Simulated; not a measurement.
**Geometry relaxation of GaN (part 2 of 2)**

Continued. System: GaN (F-43m, 2 atoms in the cell). Method: DFT PBE, scalar-relativistic, plane waves, PAW, no spin polarisation; cutoff 420 eV, 10×10×10 k-mesh, Gaussian smearing of 0.02 eV. The structure derives from a Materials Project entry.

Geometry of the input (Å; fractional positions):
```
0.0000  2.2535  2.2535
2.2535  0.0000  2.2535
2.2535  2.2535  0.0000
Ga 0.0000  0.0000  0.0000
N  0.7500  0.7500  0.7500
```

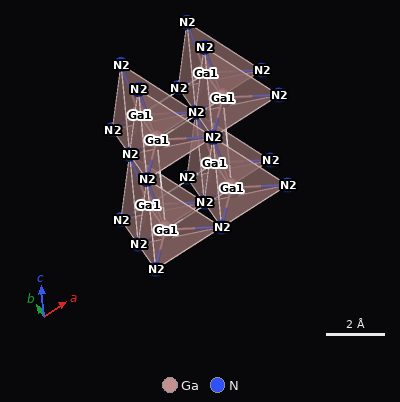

The geometry at step 3 of the log (polyhedral view of the cell of the calculation, seen slightly off an axis; polyhedra are completed across the faces of the cell; atoms are numbered from 1 in the order of the input).

### Output, continued
```
relax step   6: F+E_penalty+E_count = -4167.90792133 eV  Δ(F+E_penalty+E_count) = +4.609e-5 eV  max|allowed force component| = 4.163e-17 eV/Å  Δτ_max = 0.0000 Å  P = +0.003 GPa  Ω = 23.525 Å³  energy of the carried Pulay correction = -5.317e-5 eV  (6 SCF iters, accepted)
iter 1 solved again at ethr=1.70e-8 eV; its pass at ethr=3.10e-3 eV (dr2=3.06e-6 eV) is discarded
SCF iter   1: F=—  HF=-4167.907937 eV  |F-HF|=—  |Δ(HF+E_count)|=         —  Δρ=1.59e-6  dr2=9.51e-11  ethr=1.70e-8  ⟨swp⟩=3.2  Hψ=5068  notcnv=0
eigensolver tolerance schedule: the retry pair's looser diagonalisation over-reported the residual by 32207.33 of it (diagonalisation noise at 0.21 of the residual, at the tolerance the schedule requests for it); recorded, not acted on — ethr = c·dr2/N_el stays at c = 1.0e-1
preconditioner: auto → none  [insulator: Δε(μ)=1.541 eV  Ē_g=18.547 eV  σ=0.020 eV  W_gap=1.00  n_scr=8 (ndim 8)  ℏωp=32.5 eV  f_vac=0.002  D(μ)=0.00/eV (n_scr^D=0)  ε∞_Penn≈4.1]
SCF iter   2: F=—  HF=-4167.907941 eV  |F-HF|=—  |Δ(HF+E_count)|=   4.04e-6  Δρ=8.56e-7  dr2=3.08e-11  ethr=1.00e-12  ⟨swp⟩=2.4  Hψ=1132  notcnv=0
iter 3 did not close the SCF: its close was put off for the readings that it lacked (scf_convergence_deferred on its scf_iter line)
SCF iter   3: F=-4167.907941 eV  HF=-4167.907941 eV  |F-HF|=7.28e-12  |Δ(HF+E_count)|=  9.37e-11  Δρ=1.96e-7  dr2=2.58e-12  ethr=1.00e-12  ⟨swp⟩=2.0  Hψ=1034  notcnv=0
iter 4 did not close the SCF: its close was put off for the readings that it lacked (scf_convergence_deferred on its scf_iter line)
SCF iter   4: F=-4167.907941 eV  HF=-4167.907941 eV  |F-HF|=0.00e0  |Δ(HF+E_count)|=  9.09e-13  Δρ=3.92e-8  dr2=1.11e-13  ethr=1.00e-12  ⟨swp⟩=1.0  Hψ=611  notcnv=0
iter 5 did not close the SCF: its close was put off for the readings that it lacked (scf_convergence_deferred on its scf_iter line)
SCF iter   5: F=-4167.907941 eV  HF=-4167.907941 eV  |F-HF|=9.09e-13  |Δ(HF+E_count)|=  9.09e-13  Δρ=1.01e-8  dr2=4.98e-15  ethr=1.00e-12  ⟨swp⟩=1.0  Hψ=611  notcnv=0
iter 6 did not close the SCF: its close was put off for the readings that it lacked (scf_convergence_deferred on its scf_iter line)
SCF iter   6: F=-4167.907941 eV  HF=-4167.907941 eV  |F-HF|=9.09e-13  |Δ(HF+E_count)|=  9.09e-13  Δρ=1.73e-9  dr2=2.53e-16  ethr=1.00e-12  ⟨swp⟩=1.0  Hψ=611  notcnv=0
SCF iter   7: F=-4167.907941 eV  HF=-4167.907941 eV  |F-HF|=9.09e-13  |Δ(HF+E_count)|=    0.00e0  Δρ=3.95e-10  dr2=2.15e-17  ethr=1.00e-12  ⟨swp⟩=2.0  Hψ=1802  notcnv=0
SCF 7 converged in 7 iterations: F = -4167.907941 eV  dr2 = 2.15e-17
relax step   7: F+E_penalty+E_count = -4167.90794081 eV  Δ(F+E_penalty+E_count) = -1.948e-5 eV  max|allowed force component| = 4.626e-17 eV/Å  Δτ_max = 0.0000 Å  P = +0.004 GPa  Ω = 23.525 Å³  stress off target by 3.98e-3 GPa  SCF on the basis re-selected at this cell (its energy is not comparable with the rows above)  (7 SCF iters)
```

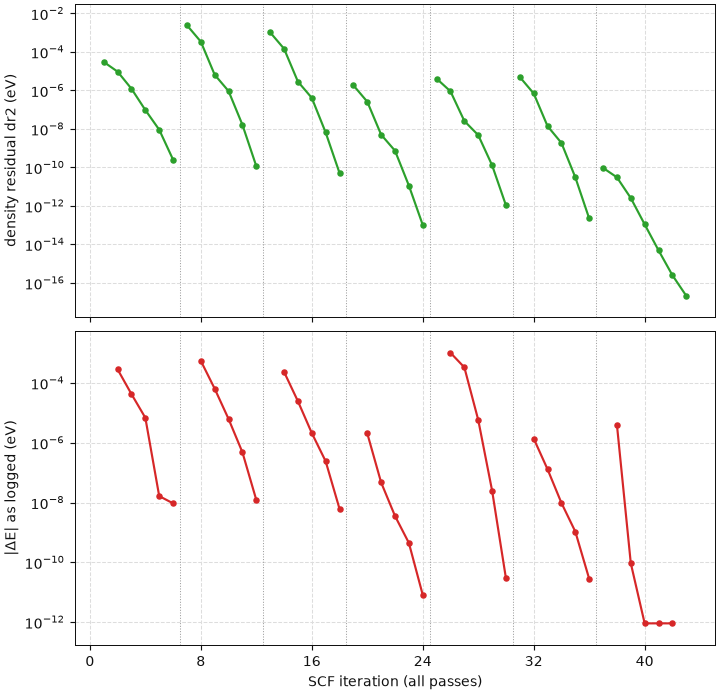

Convergence of the self-consistent field: density residual dr2 and size of the energy change against the SCF iteration. The dotted lines part the SCF passes of the relaxation: geometry steps, rejected trials and re-solves on a re-selected basis. The 7 passes take 6 to 7 iterations each, 43 in all.

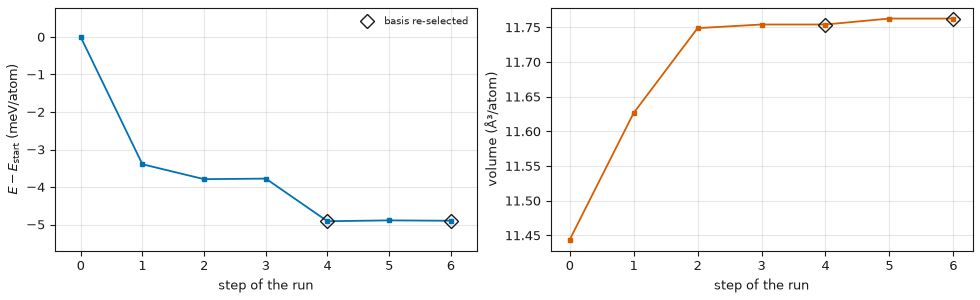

Progress of the relaxation, step by step (the first geometry is step 0 here and step 1 in the log).

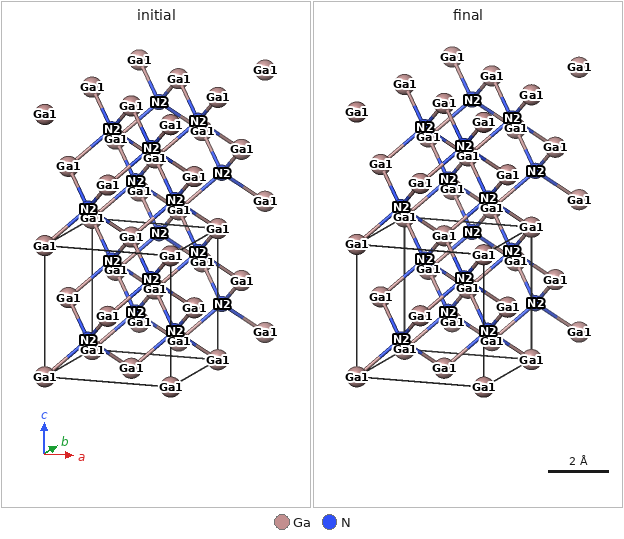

Before (left) and after (right) the relaxation, at one scale (ball-and-stick view of the cell 4 times as large as that of the calculation, set on its symmetry axes, repeated 1 × 2 × 2, seen slightly off an axis). The atoms keep their places relative to the cell (all moves are under 0.005 Å). The volume changes by +2.8 %, with a = b = c 4.507 → 4.548 Å (+0.9 %). Among the contacts that change: Ga1–N2 1.952 → 1.970 Å. The space group stays F-43m (No. 216). After 4 geometry steps the energy has fallen by 4.9 meV per atom. All forces vanish by symmetry, so only the cell relaxes. The pressure goes from 5.03 to 0.00 GPa. 1 further SCF at an unchanged geometry re-selected the plane-wave basis for the new cell. The energy change given includes the shifts at the re-selections in mid-walk, which come without any move. A last SCF at the same geometry on a re-selected plane-wave basis shifts the energy by next to nothing (0.0 meV per atom). (Atoms are counted from 1 in the order of the input.)

```
basis re-selected at this cell: Δ(F+E_penalty+E_count) = -1.948e-5 eV, ΔP = +0.001 GPa vs the last step (what re-selecting the basis moved, of the pressure what is left beyond the Pulay correction that the steps carried, after the strain that the cell walked since its last selection, with what the two solves' SCF thresholds leave and, on support functions, any second-order correction that the steps lacked; it is no measure of the basis error at this ecutwfc). This SCF's stress stands 3.98e-3 GPa from its target on what of the cell is left free (relax.cell.stress_tol is 5.00e-2 GPa) and its largest allowed force component is 4.63e-17 eV/Å (relax.f_tol is 5.00e-3 eV/Å): within both
SCF converged after 7 iterations
Free energy (F): -4167.907941 eV
Harris-Foulkes:  -4167.907941 eV  (|F-HF|=9.09e-13)
Internal energy: -4167.907941 eV  (E = F + TS)
E sigma→0 (E₀):  -4167.907941 eV
Fermi energy:    10.008839 eV
--- Per-component energies (eV) ---
  E_band       = -12.263577
  E_kinetic    = 246.000714
  E_local      = -1971.445239  (includes V_loc(G=0)·N_el)
  E_nonlocal   = 474.232153
  E_hartree    = 904.989959
  E_xc         = -128.406143
  E_vxc        = -133.611890  (∫ρ·V_xc dr)
  E_paw        = -2120.319652  (= ΣΔE_a)
  E_vpaw       = -437.419265  (= ΣTr[D̂ρ^β])
  E_aug_tail   = 0.000031  (compensation charges beyond the density's cutoff)
  E_ewald      = -1572.959764
  E_smearing   = -0.000000  (= −TS)
  E_closure    = 0.000000  (closes the sum)
  Σ components = -4167.907941   (vs F -4167.907941, Δ=0.00e0)
--- Forces (eV/Å), atoms counted from 1 ---
  atom   1  Ga    -0.00000000     0.00000000     0.00000000
  atom   2  N      0.00000000     0.00000000    -0.00000000
  max |Σ_I F_I| component: 7.40e-17 eV/Å
--- Stress (GPa, compression-positive) ---
        0.003982      -0.000000      -0.000000
       -0.000000       0.003982       0.000000
       -0.000000       0.000000       0.003982
  P = ⅓ Tr σ = 0.0040 GPa (0.040 kbar)
--- Band table (eV; the first three rows and the last of 47) ---
  k-point 0: bands = ["-6.4633", "-4.2272", "-4.2272", "-4.2272", "-3.9367", "-3.9367", "9.2383", "9.2383", "9.2383", "10.7791", "19.3769", "19.3769", "19.3769"]
  k-point 1: bands = ["-6.3609", "-4.2148", "-4.2148", "-4.1853", "-3.9379", "-3.9379", "8.1258", "9.1351", "9.1351", "11.6602", "18.8797", "19.5342", "19.5342"]
  k-point 2: bands = ["-6.1083", "-4.1859", "-4.1859", "-4.0129", "-3.9366", "-3.9366", "6.3523", "8.8821", "8.8821", "12.7326", "18.1067", "19.7904", "19.7904"]
  k-point 46: bands = ["-5.5217", "-4.0951", "-4.0587", "-3.9384", "-3.9114", "-2.0055", "3.5919", "5.7662", "5.8090", "15.0145", "17.1763", "19.7363", "20.2999"]
--- Relaxed structure (5 steps of the walk, 5 accepted, 2 SCFs on fresh bases) ---
  F+E_penalty+E_count = -4167.90794081 eV   max|allowed force component| = 4.626e-17 eV/Å   (the final SCF, on the basis selected at the relaxed cell)
  cell:  # Å, volume = 23.5255 Å³
    - [-2.0922871410077518e-33, 2.274238487273314, 2.274238487273314]
    - [2.274238487273314, 2.162348506460066e-33, 2.274238487273314]
    - [2.274238487273314, 2.274238487273314, 2.5476860164477953e-33]
  atoms:
    - { symbol: Ga, position: [3.970511258581514e-34, -4.6827105874750595e-34, -2.7241624330178105e-34] }
    - { symbol: N, position: [0.75, 0.75, 0.75] }
```

### Trajectory as extended XYZ (Å, eV, eV/Å), 7 frames, from step=1 to step=7
```
2
Lattice="0.0000 2.2535 2.2535 2.2535 0.0000 2.2535 2.2535 2.2535 0.0000" Properties=species:S:1:pos:R:3:forces:R:3 step=1 energy=-4167.89814 pressure_GPa=5.03
Ga    0.0000    0.0000    0.0000    0.0000   0.0000   0.0000
N     3.3803    3.3803    3.3803    0.0000   0.0000   0.0000
2
Lattice="0.0000 2.2654 2.2654 2.2654 0.0000 2.2654 2.2654 2.2654 0.0000" Properties=species:S:1:pos:R:3:forces:R:3 step=2 energy=-4167.90493 pressure_GPa=1.99
Ga    0.0000    0.0000    0.0000    0.0000   0.0000   0.0000
N     3.3981    3.3981    3.3981    0.0000   0.0000   0.0000
2
Lattice="0.0000 2.2733 2.2733 2.2733 0.0000 2.2733 2.2733 2.2733 0.0000" Properties=species:S:1:pos:R:3:forces:R:3 step=3 energy=-4167.90572 pressure_GPa=0.08
Ga    0.0000    0.0000    0.0000    0.0000   0.0000   0.0000
N     3.4100    3.4100    3.4100    0.0000   0.0000   0.0000
2
Lattice="0.0000 2.2737 2.2737 2.2737 0.0000 2.2737 2.2737 2.2737 0.0000" Properties=species:S:1:pos:R:3:forces:R:3 step=4 energy=-4167.90569 pressure_GPa=0.00
Ga    0.0000    0.0000    0.0000    0.0000   0.0000   0.0000
N     3.4105    3.4105    3.4105    0.0000   0.0000   0.0000
2
Lattice="0.0000 2.2737 2.2737 2.2737 0.0000 2.2737 2.2737 2.2737 0.0000" Properties=species:S:1:pos:R:3:forces:R:3 step=5 energy=-4167.90797 pressure_GPa=0.13
Ga    0.0000    0.0000    0.0000    0.0000   0.0000   0.0000
N     3.4105    3.4105    3.4105    0.0000   0.0000   0.0000
2
Lattice="0.0000 2.2742 2.2742 2.2742 0.0000 2.2742 2.2742 2.2742 0.0000" Properties=species:S:1:pos:R:3:forces:R:3 step=6 energy=-4167.90792 pressure_GPa=0.00
Ga    0.0000    0.0000    0.0000    0.0000   0.0000   0.0000
N     3.4114    3.4114    3.4114    0.0000   0.0000   0.0000
2
Lattice="0.0000 2.2742 2.2742 2.2742 0.0000 2.2742 2.2742 2.2742 0.0000" Properties=species:S:1:pos:R:3:forces:R:3 step=7 energy=-4167.90794 pressure_GPa=0.00
Ga    0.0000    0.0000    0.0000    0.0000   0.0000   0.0000
N     3.4114    3.4114    3.4114    0.0000   0.0000   0.0000
```

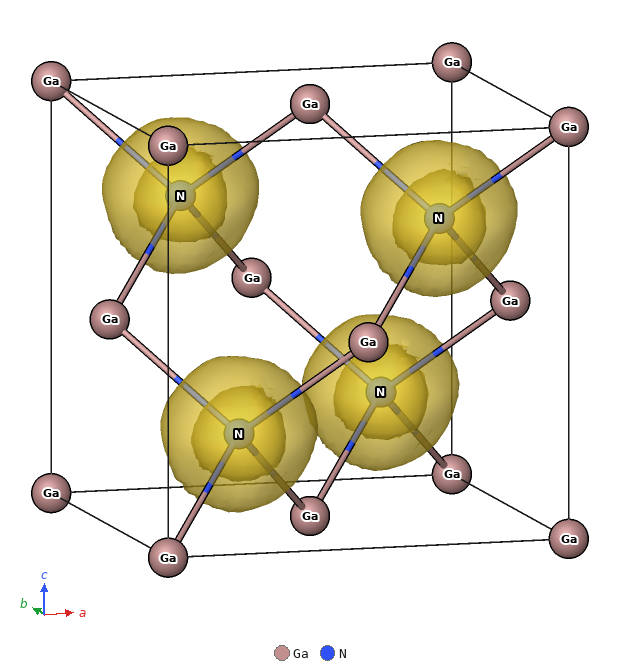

Isosurface of the ELF at 0.75 (yellow), seen slightly off an axis. Core shells and regions of very low density are left out. Sticks mark near contacts. The outline is the cell set on symmetry axes. Values along some short contacts: Ga–N (1.97 Å): the ELF is about 0.45 at the midpoint. The plotted fields are those of the smooth pseudo-waves, so they aren't physical inside the PAW spheres.

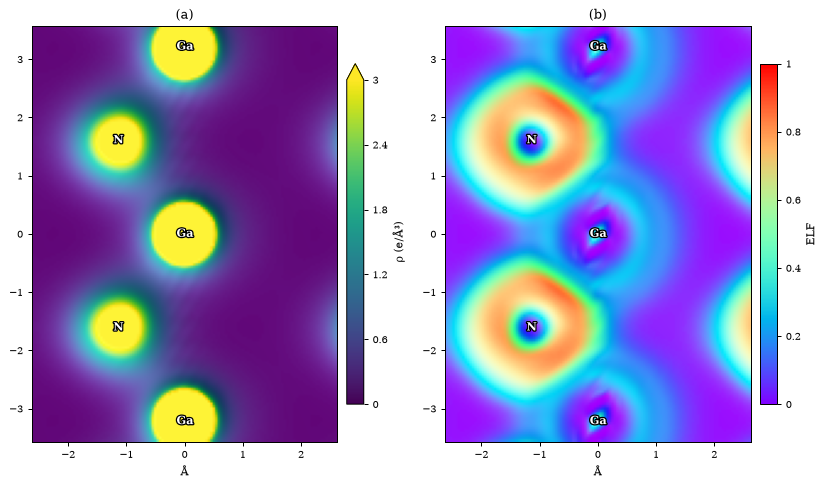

(a) valence pseudo-density; (b) ELF on the (110) plane of the conventional cell. Atoms in the plane: Ga and N. Ga–N (1.97 Å): the density is about 0.72 e/Å³ at the midpoint; the ELF is about 0.45 at the midpoint. Away from the nuclei the density in this plane falls to 0.03 e/Å³ at its lowest.

### Results in brief

- outcome: converged
- space group (tolerance 0.01 Å): F-43m (216)
- electrons treated: 18
- free energy: −4167.9079 eV
- Fermi energy: 10.009 eV
- gap on the k-point mesh: 1.54 eV
- pressure: 0.00 GPa
- final volume: 23.53 Å³
- largest force (length of the vector) at the end: under 0.001 eV/Å
- final cell: a = 3.216 Å, b = 3.216 Å, c = 3.216 Å, α = 60.00°, β = 60.00°, γ = 60.00°
- wall time: 24 s
- peak memory: 0.34 GiB
